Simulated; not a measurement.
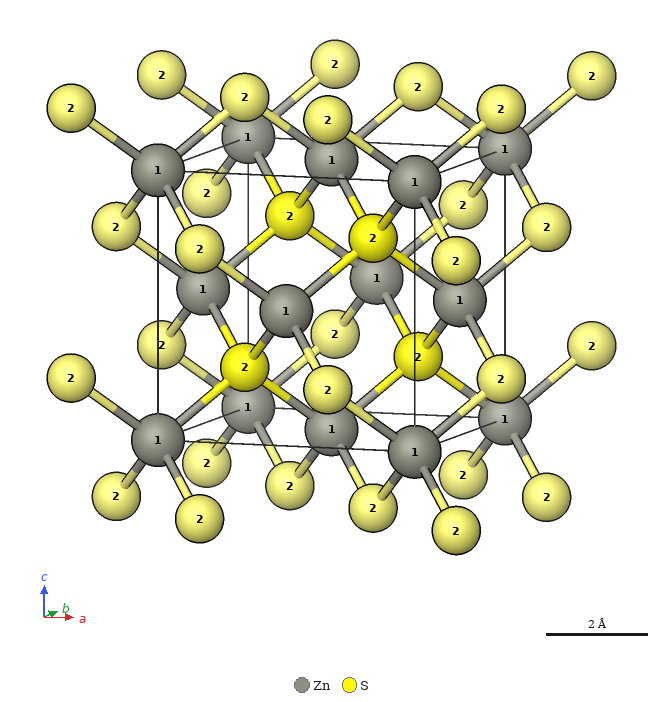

The input geometry (ball-and-stick view of the cell 4 times as large as that of the calculation, set on its symmetry axes, seen slightly off an axis; neighbours outside the cell are drawn fainter; atoms are numbered from 1 in the order of the input).

**Band-structure calculation, with input and output: ZnS**

System: ZnS (F-43m, 2 atoms in the cell).
Method: DFT, PBE, PAW with the program's default frozen-core files, scalar-relativistic, no spin polarisation.

The structure derives from an entry of the Crystallography Open Database. It belongs to a series of runs on one base structure; here: PAW files in place of LAPW. Figures and captions count atoms from 1; the log counts them from 0 in places.

**Log**
```
Engine: dft, x86_64-unknown-linux-gnu
Pseudopotentials: kind: paw
Pseudopotential: Zn, paw, valence charge 12, recommended cutoff 420 eV (normal), Zn.paw
Pseudopotential: S, paw, valence charge 6, recommended cutoff 420 eV (normal), S.paw
Functional definition: PBE
  parameter kappa = 0.804
  parameter beta = 0.06672455060314922
  exchange = pbe_x(kappa = kappa, mu = beta*pi^2/3)
  correlation = pbe_c(beta = beta)
Crystal: 2 atoms, lattice volume = 39.570 Å³
Basis set: ecut = 420 eV, 749 PW (Γ), exchange–correlation on 54×54×54 points (8 copies of the dense FFT grid, shifted against one another)
Bands: 13, of which v1, the nominal top of the filled ones, is band 9 counted from 1 (8 counted from 0)
Symmetry: 24 space group operations
Space group: F-43m (ITA 216), of the structure as read, at distance tolerance 3.4e-5 Å
k-points: 29 of 512 (time reversal used)
Non-local potential: Zn, projectors of the file, l = 0: 2, l = 1: 2, l = 2: 3, l = 3: 1
Non-local potential: S, projectors of the file, l = 0: 2, l = 1: 2, l = 2: 2
PAW form: soft (Blöchl's): semilocal exchange-correlation on the pseudo side does not see the compensation charge
PAW one-centre angular grid: Zn, 590 points (default); XC on 64 Gauss nodes
PAW one-centre angular grid: S, 110 points (default); XC on 64 Gauss nodes
Initial density: superposition of atomic densities (neutral atoms: chi_scale 0, normalization atom), corrected by the library's trained network
Initial wavefunctions: pseudopotential atomic-orbital guess
Functional: x = pbe(κ = 0.804, μ = 0.2195149727645171), c = pbe(β = 0.06672455060314922)
SCF iter   1: F=—  HF=-4222.730679 eV  |F-HF|=—  |Δ(HF+E_count)|=         —  Δρ=5.92e-4  dr2=1.81e-4  ethr=1.77e-3  ⟨swp⟩=5.9  Hψ=2316  notcnv=0
preconditioner: auto → none  [insulator: Δε(μ)=2.089 eV  Ē_g=12.190 eV  σ=0.010 eV  W_gap=1.00  n_scr=14 (ndim 8)  ℏωp=25.0 eV  f_vac=0.029  D(μ)=0.00/eV (n_scr^D=0)  ε∞_Penn≈5.2]
SCF iter   2: F=—  HF=-4222.730939 eV  |F-HF|=—  |Δ(HF+E_count)|=   2.60e-4  Δρ=5.19e-4  dr2=4.91e-5  ethr=1.00e-6  ⟨swp⟩=2.5  Hψ=1048  notcnv=0
SCF iter   3: F=—  HF=-4222.730972 eV  |F-HF|=—  |Δ(HF+E_count)|=   3.22e-5  Δρ=1.66e-4  dr2=7.65e-6  ethr=2.73e-7  ⟨swp⟩=2.0  Hψ=616  notcnv=0
SCF iter   4: F=—  HF=-4222.730978 eV  |F-HF|=—  |Δ(HF+E_count)|=   6.52e-6  Δρ=7.07e-5  dr2=9.82e-7  ethr=4.25e-8  ⟨swp⟩=2.0  Hψ=609  notcnv=0
SCF iter   5: F=—  HF=-4222.730981 eV  |F-HF|=—  |Δ(HF+E_count)|=   3.24e-6  Δρ=3.43e-5  dr2=3.17e-7  ethr=5.46e-9  ⟨swp⟩=2.0  Hψ=638  notcnv=0
SCF iter   6: F=-4222.730982 eV  HF=-4222.730982 eV  |F-HF|=7.97e-9  |Δ(HF+E_count)|=   5.23e-7  Δρ=3.54e-6  dr2=2.13e-9  ethr=5.56e-10  ⟨swp⟩=5.9  Hψ=2286  notcnv=0
SCF 1 converged in 6 iterations: F = -4222.730982 eV  dr2 = 2.13e-9
  greatest PAW one-centre occupation: 0.983 electrons in one spin orbital (limit 2), on the Zn atom at site 0 (counted from 0), in its partial waves of l = 2
```

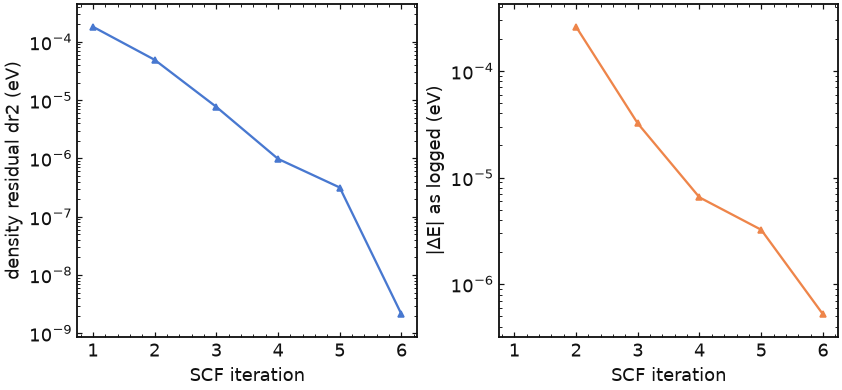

Convergence of the self-consistent field: density residual dr2 and size of the energy change against the SCF iteration. The residual falls at every step.

```
NSCF: frozen V_eff on 99 k-points
SCF converged after 6 iterations
Free energy (F): -4222.730982 eV
Harris-Foulkes:  -4222.730982 eV  (|F-HF|=7.97e-9)
Internal energy: -4222.730982 eV  (E = F + TS)
E sigma→0 (E₀):  -4222.730982 eV
Fermi energy:    6.802507 eV
--- Per-component energies (eV) ---
  E_band       = 4.597352
  E_kinetic    = 238.287997
  E_local      = -2042.833833  (includes V_loc(G=0)·N_el)
  E_nonlocal   = 642.746852
  E_hartree    = 854.140831
  E_xc         = -234.386890
  E_vxc        = -139.534089  (∫ρ·V_xc dr)
  E_paw        = -2428.534341  (= ΣΔE_a)
  E_vpaw       = -402.351303  (= ΣTr[D̂ρ^β])
  E_aug_tail   = -0.000358  (compensation charges beyond the density's cutoff)
  E_ewald      = -1252.151240
  E_smearing   = -0.000000  (= −TS)
  E_closure    = 0.000000  (closes the sum)
  Σ components = -4222.730982   (vs F -4222.730982, Δ=0.00e0)
--- Forces (eV/Å), atoms counted from 1 ---
  atom   1  Zn    -0.00000000     0.00000000     0.00000000
  atom   2  S      0.00000000    -0.00000000    -0.00000000
  max |Σ_I F_I| component: 6.94e-18 eV/Å
--- Stress (GPa, compression-positive) ---
        1.374990       0.000000      -0.000000
        0.000000       1.374990       0.000000
       -0.000000       0.000000       1.374990
  P = ⅓ Tr σ = 1.3750 GPa (13.750 kbar)
--- PAW observables at the nuclei: V_zz in 10²¹ V/m², potentials from the cell's mean, atoms counted from 1 ---
  atom   1  Zn V_zz =    -0.000000   η = 0.0000   by run symmetry: forbidden
            electrostatic potential = -3941.542214 V   contact ρ = 166603.774233 e/Å³
  atom   2  S  V_zz =    -0.000000   η = 0.0000   by run symmetry: forbidden
            electrostatic potential = -1632.986578 V   contact ρ = 19765.113388 e/Å³
--- Band table (eV; the first three rows and the last of 29) ---
  k-point 0: bands = ["-7.3737", "-0.5748", "-0.5748", "-0.5748", "-0.0779", "-0.0779", "5.7487", "5.7487", "5.7487", "7.8453", "12.1203", "12.1203", "12.1203"]
  k-point 1: bands = ["-7.2575", "-0.5734", "-0.5539", "-0.5539", "-0.0796", "-0.0796", "4.6370", "5.6021", "5.6021", "8.6651", "12.0271", "12.3714", "12.3714"]
  k-point 2: bands = ["-6.9539", "-0.5257", "-0.5081", "-0.5081", "-0.0764", "-0.0764", "2.9247", "5.2825", "5.2825", "9.2106", "12.6594", "12.7390", "12.7390"]
  k-point 28: bands = ["-6.1344", "-0.4418", "-0.2941", "-0.1365", "-0.1153", "0.3188", "1.1747", "3.0146", "3.0479", "11.4384", "11.7588", "13.5942", "13.9428"]
--- Löwdin populations: 2 sites ---
  site symbol       q [e]
     0     Zn     10.7225
     1      S      7.0817
  spilling = 0.010877 (of n_electrons = 18.000000)
--- Bader charges: 2 sites ---
  site symbol  charge [e]  shift [e]
     0     Zn      0.8870     0.0032
     1      S     -0.8870     0.0032
  estimated error of the sums over rays = 2.9e-4 e
```

**File bader_charges.tsv**
```
# site	symbol	x_ang	y_ang	z_ang	partial_charge_e	electrons	volume_ang3	relative_density_drop	shared_charge_e	partial_wave_shift_e
# quadrature_error_electrons = 2.9e-4
0	Zn	0.0000	0.0000	0.0000	0.88696	29.11304	13.79	-	0.88696	0.00318
1	S	4.0570	4.0570	4.0570	-0.88696	16.88696	25.78	-	-0.88696	0.00318
```

**File dos.tsv**
```
# E-E_F[eV]	g_bin_mean(E)[states/eV]	N(E)
# format = dft-dos/2
# fermi_ev = 6.802507
# fermi_mp_grid = 8 8 8
# fermi_mp_shift = 0 0 0
# g_bin_mean(E): the states in a bin one row spacing wide, centred on E, divided by that spacing. States that the method places at a single energy (under output.dos.method: tetrahedron, those of a tetrahedron whose four corners have one energy) are counted whole in the row whose bin holds that energy (on the edge of two bins, in the lower row). The sum of g_bin_mean over a run of rows, times the row spacing, is the number of states from half a spacing under the first of them to half a spacing over the last (a plain sum, not the trapezoid rule).
-14.000000	3.209333e-1	2.906546e-2
-13.800000	6.068647e-1	1.209688e-1
-13.600000	9.479394e-1	2.733737e-1
-13.400000	1.638465e0	5.178395e-1
-13.200000	3.256109e0	1.007819e0
-13.000000	3.213165e0	1.759156e0
-12.800000	0.000000e0	2.000000e0
-12.600000	0.000000e0	2.000000e0
-12.400000	0.000000e0	2.000000e0
-12.200000	0.000000e0	2.000000e0
-12.000000	0.000000e0	2.000000e0
-11.800000	0.000000e0	2.000000e0
-11.600000	0.000000e0	2.000000e0
-11.400000	0.000000e0	2.000000e0
-11.200000	0.000000e0	2.000000e0
-11.000000	0.000000e0	2.000000e0
-10.800000	0.000000e0	2.000000e0
-10.600000	0.000000e0	2.000000e0
-10.400000	0.000000e0	2.000000e0
-10.200000	0.000000e0	2.000000e0
-10.000000	0.000000e0	2.000000e0
-9.800000	0.000000e0	2.000000e0
-9.600000	0.000000e0	2.000000e0
-9.400000	0.000000e0	2.000000e0
-9.200000	0.000000e0	2.000000e0
-9.000000	0.000000e0	2.000000e0
-8.800000	0.000000e0	2.000000e0
-8.600000	0.000000e0	2.000000e0
-8.400000	0.000000e0	2.000000e0
-8.200000	0.000000e0	2.000000e0
-8.000000	0.000000e0	2.000000e0
-7.800000	0.000000e0	2.000000e0
-7.600000	0.000000e0	2.000000e0
-7.400000	5.559743e0	2.026279e0
-7.200000	1.726094e1	5.386565e0
-7.000000	7.711149e0	7.344892e0
-6.800000	1.601901e1	1.080414e1
-6.600000	3.447029e0	1.179172e1
-6.400000	2.199171e-3	1.200000e1
-6.200000	4.265346e-2	1.200150e1
-6.000000	3.338365e-1	1.202653e1
-5.800000	8.956280e-1	1.214989e1
-5.600000	2.741175e0	1.254204e1
-5.400000	1.396779e0	1.295843e1
-5.200000	9.003082e-1	1.318599e1
-5.000000	6.241566e-1	1.332685e1
-4.800000	5.447172e-1	1.344333e1
-4.600000	4.605811e-1	1.354418e1
-4.400000	3.648690e-1	1.362738e1
-4.200000	2.851123e-1	1.368996e1
-4.000000	9.832535e-1	1.377154e1
-3.800000	1.498310e0	1.407218e1
-3.600000	1.505188e0	1.435447e1
-3.400000	1.528241e0	1.467416e1
-3.200000	1.732625e0	1.498384e1
-3.000000	1.991905e0	1.536946e1
-2.800000	1.906346e0	1.575803e1
-2.600000	1.876817e0	1.613257e1
-2.400000	1.976138e0	1.651986e1
-2.200000	1.917035e0	1.691181e1
-2.000000	1.775035e0	1.728819e1
-1.800000	1.193009e0	1.758589e1
-1.600000	8.097394e-1	1.778500e1
-1.400000	4.836311e-1	1.791098e1
-1.200000	2.310641e-1	1.798878e1
-1.000000	1.774258e-3	1.800000e1
-0.800000	0.000000e0	1.800000e1
-0.600000	0.000000e0	1.800000e1
-0.400000	0.000000e0	1.800000e1
-0.200000	0.000000e0	1.800000e1
0.000000	0.000000e0	1.800000e1
0.200000	0.000000e0	1.800000e1
0.400000	0.000000e0	1.800000e1
0.600000	0.000000e0	1.800000e1
0.800000	0.000000e0	1.800000e1
1.000000	1.846085e-5	1.800000e1
1.200000	1.657962e-3	1.800008e1
1.400000	7.738735e-3	1.800090e1
1.600000	1.854744e-2	1.800341e1
1.800000	3.414479e-2	1.800855e1
2.000000	5.816948e-2	1.801749e1
2.200000	9.418099e-2	1.803239e1
2.400000	2.121277e-1	1.805855e1
2.600000	5.152862e-1	1.812759e1
2.800000	8.232844e-1	1.826314e1
3.000000	1.133992e0	1.845782e1
3.200000	1.632042e0	1.872817e1
3.400000	1.969591e0	1.910302e1
3.600000	1.922444e0	1.949362e1
3.800000	1.796930e0	1.987453e1
4.000000	9.701332e-1	2.015878e1
4.200000	6.352418e-1	2.030298e1
4.400000	6.324000e-1	2.042682e1
4.600000	7.564921e-1	2.056383e1
4.800000	9.145946e-1	2.072825e1
5.000000	2.350130e0	2.108387e1
5.200000	1.703731e0	2.147941e1
5.400000	1.176998e0	2.176989e1
5.600000	6.894217e-1	2.194974e1
5.800000	5.029046e-1	2.206311e1
6.000000	8.662529e-1	2.217535e1
6.200000	2.606281e0	2.257308e1
6.400000	1.907052e0	2.301198e1
6.600000	1.710465e0	2.335461e1
6.800000	1.627756e0	2.371034e1
7.000000	1.173157e0	2.398017e1
7.200000	9.819832e-1	2.418832e1
7.400000	1.055818e0	2.438415e1
7.600000	1.523959e0	2.463734e1
7.800000	1.168391e0	2.493494e1
8.000000	8.570727e-1	2.512153e1
```

**File populations.tsv**
```
# site	symbol	l	j	q
# orbitals = lowdin
# n_electrons = 18.000000
# spilling = 0.010877
0	Zn	0_4S	-	0.747074
0	Zn	2_3D	-	9.975448
1	S	0_3S	-	1.855549
1	S	1_3P	-	5.226142
```

**File rho_z.tsv**
```
# z_ang	rho[e/angstrom^3]
# format = dft-planar-average/11
# lattice	0.000000000	2.704650000	2.704650000
# lattice	2.704650000	0.000000000	2.704650000
# lattice	2.704650000	2.704650000	0.000000000
# sites	2
# site	30	0.000000000	0.000000000	0.000000000
# site	16	4.056975000	4.056975000	4.056975000
0.000000	1.413070e0
0.141665	1.231893e0
0.283330	8.798617e-1
0.424995	5.490160e-1
0.566660	3.322040e-1
0.708325	2.139385e-1
0.849989	1.512076e-1
0.991654	1.166220e-1
1.133319	9.931472e-2
1.274984	9.454891e-2
1.416649	9.937249e-2
1.558314	1.125795e-1
1.699979	1.339438e-1
1.841644	1.633137e-1
1.983309	1.990787e-1
2.124974	2.375777e-1
2.266639	2.738810e-1
2.408304	3.041302e-1
2.549968	3.286630e-1
2.691633	3.525702e-1
2.833298	3.830920e-1
2.974963	4.255158e-1
3.116628	4.862997e-1
3.258293	5.862804e-1
3.399958	7.641804e-1
3.541623	1.036033e0
3.683288	1.313924e0
```

**File v_z.tsv**
```
# z_ang	v_es[eV]	v_tot[eV]
# format = dft-planar-average/11
# xc	pbe
# density_cutoff_ev	1680
# datasets	Zn=:simpson_from_first_knot:soft	S=:simpson_from_first_knot:soft
# lattice	0.000000000	2.704650000	2.704650000
# lattice	2.704650000	0.000000000	2.704650000
# lattice	2.704650000	2.704650000	0.000000000
# sites	2
# site	30	0.000000000	0.000000000	0.000000000
# site	16	4.056975000	4.056975000	4.056975000
0.000000	-6.343422e-1	-1.258845e1
0.141665	3.825474e-1	-1.105440e1
0.283330	1.414866e0	-9.346852e0
0.424995	2.546572e0	-7.409921e0
0.566660	3.782353e0	-5.275333e0
0.708325	5.083251e0	-3.072742e0
0.849989	6.404948e0	-9.566275e-1
0.991654	7.635754e0	8.200406e-1
1.133319	8.583833e0	1.995349e0
1.274984	9.115157e0	2.583973e0
1.416649	9.325284e0	2.770333e0
1.558314	9.317447e0	2.558724e0
1.699979	9.040482e0	1.908317e0
1.841644	8.391868e0	7.955701e-1
1.983309	7.289043e0	-8.431015e-1
2.124974	5.836581e0	-2.845829e0
2.266639	4.311504e0	-4.914909e0
2.408304	2.989514e0	-6.819395e0
2.549968	1.970788e0	-8.447022e0
2.691633	1.052910e0	-9.926683e0
2.833298	1.812523e-2	-1.140910e1
2.974963	-1.069824e0	-1.284673e1
3.116628	-2.024443e0	-1.409647e1
3.258293	-2.666641e0	-1.495174e1
3.399958	-2.839217e0	-1.523779e1
3.541623	-2.460451e0	-1.487360e1
3.683288	-1.643190e0	-1.392312e1
```

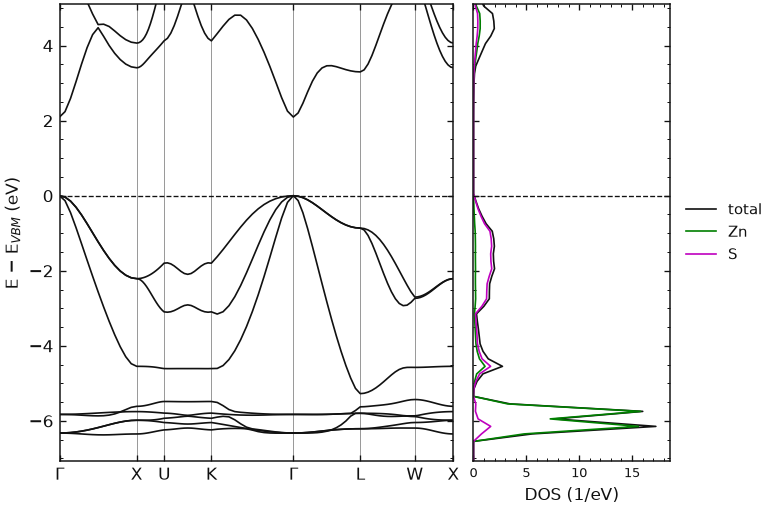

Band structure along Γ–X–U–K–Γ–L–W–X and density of states (projected on Löwdin-orthogonalised atomic shells), with energies from the valence-band top. There is a gap of 2.10 eV on this path, direct, at Γ.

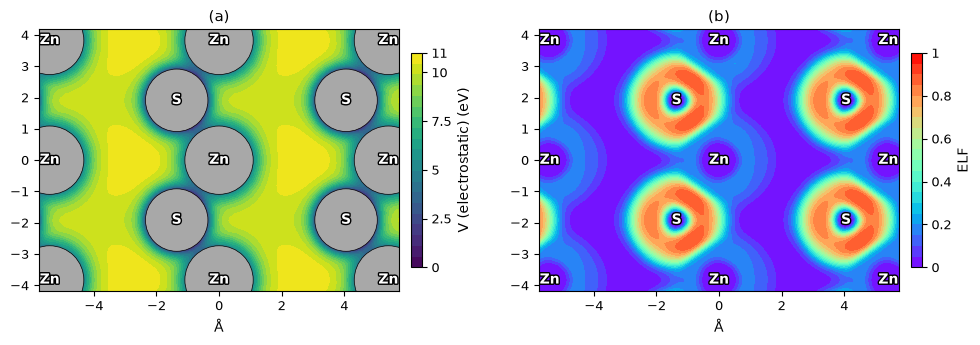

(a) electrostatic potential energy of an electron; (b) ELF on the (011) plane of the conventional cell. Grey discs, where drawn, cover atomic cores. The section cuts through Zn and S sites. Zn–S (2.34 Å): the ELF is about 0.55 at the midpoint. Outside the cores the potential energy rises away from the atoms and is highest about 2.3 Å from the nearest atoms; outside the discs it spans about 10 eV, and its zero is arbitrary. The fields are those of the smooth PAW valence density.

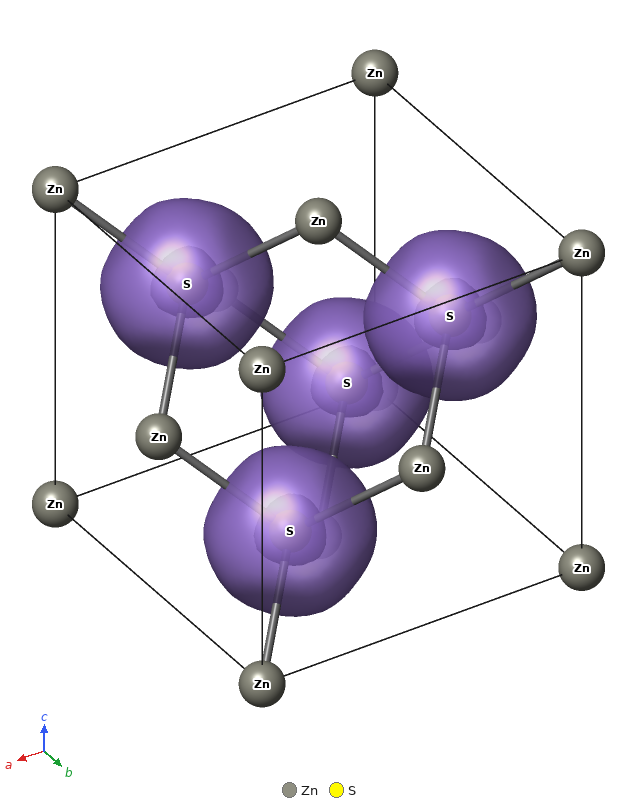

Isosurface of the ELF at 0.65 (purple), seen at an oblique angle. Only the valence region is drawn (cores and ρ < 0.01 e/Å³ removed). Sticks mark near contacts. The outline is the cell set on symmetry axes. Along the contacts the grid gives the following. Zn–S (2.34 Å): the ELF is about 0.55 at the midpoint.

This output came from the following input.

**Input**
```yaml
crystal:
  lattice:
    - [0.0, 2.70465, 2.70465]
    - [2.70465, 0.0, 2.70465]
    - [2.70465, 2.70465, 0.0]
  atoms:
    - { symbol: Zn, position: [0.0, 0.0, 0.0] }
    - { symbol: S, position: [0.75, 0.75, 0.75] }
kpoints:
  mp_grid: { grid: [8, 8, 8] }
  band_path:
    path:
      - [0.0, 0.0, 0.0]
      - [-0.5, -0.5, 0.0]
      - [-0.375, -0.375, 0.25]
      - [-0.375, 0.0, 0.375]
      - [0.0, 0.0, 0.0]
      - [0.0, 0.0, 0.5]
      - [-0.5, -0.25, 0.25]
      - [-0.5, -0.5, 0.0]
    npoints: 14
scf:
  occupations: { method: fermi_dirac, width: 0.01 }
hamiltonian:
  xc: pbe
  pseudopotentials: { kind: paw }
output:
  forces: true
  stress: true
  eigenvalues: true
  efg: { contact_densities: true }
  populations: true
  bader: true
  dos: { projected: true, de: 0.2, e_range: [-14, 8] }
  write_density: true
  write_potential: true
  elf: true
  volumetric_format: npy
```

Run as:
```bash
dft run input.yaml --threads 1 --pin off --max-ram 2048MiB --backend cpu --events-out ev --progress --plain --runs-dir out
```

**Key numbers**

| quantity | value |
| --- | --- |
| outcome | converged |
| space group (tolerance 0.01 Å) | F-43m (216) |
| electrons treated | 18 |
| free energy | −4222.7310 eV |
| Fermi energy | 6.803 eV |
| gap on the k-point mesh | 2.10 eV |
| pressure | 1.37 GPa |
| field gradient V_zz (10²¹ V/m²) | zero at all sites |
| largest force (length of the vector) | under 0.001 eV/Å |
| hardware | 1 thread of an x86-64 CPU, shared host |
| wall time | 22 s |
| peak memory | 0.48 GiB |
